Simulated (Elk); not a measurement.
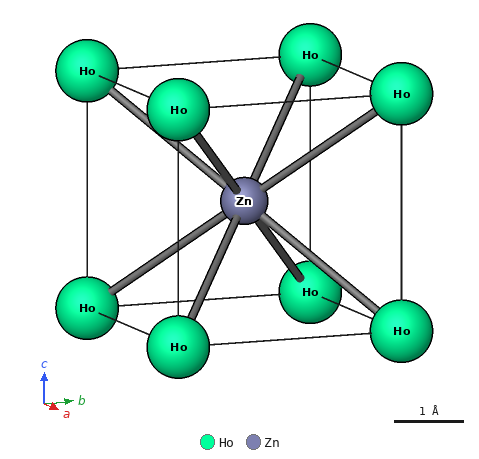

Drawn in the ball-and-stick manner and seen slightly off an axis. Atoms at the boundary of the conventional unit cell (the box) are drawn once for each face, edge or corner they touch.

Edges and angles: a = 3.53 Å, b = 3.53 Å, c = 3.53 Å, α = 90.00°, β = 90.00°, γ = 90.00°.

Bond cut-offs: Ho–Zn up to 3.42 Å (cut-off distances).

Question: Determine the stoichiometry.

Answer: HoZn. The cell holds 1 Ho, 1 Zn, counting shared atoms by their share.

Question: Name the space group.

Answer: Pm-3m (No. 221), with Ho on 1a and Zn on 1b.

Question: Give the prototype.

Answer: Caesium chloride (CsCl, B2) type.

Question: How many neighbours does Zn have, and of what kind?

Answer: Eight Ho in a cubic arrangement at about 3.1 Å.

Question: In how many dimensions do the bonds extend?

Answer: The bonds build a three-dimensional framework.

Starting structure: a structure listed in the Materials Project. Earlier steps of the study may have refined or changed the cell and positions. It went into a calculation with Elk.

Timing: the Elk run behind this (2 atoms in its input) took 2.4 min of wall time on one thread (processor not recorded).
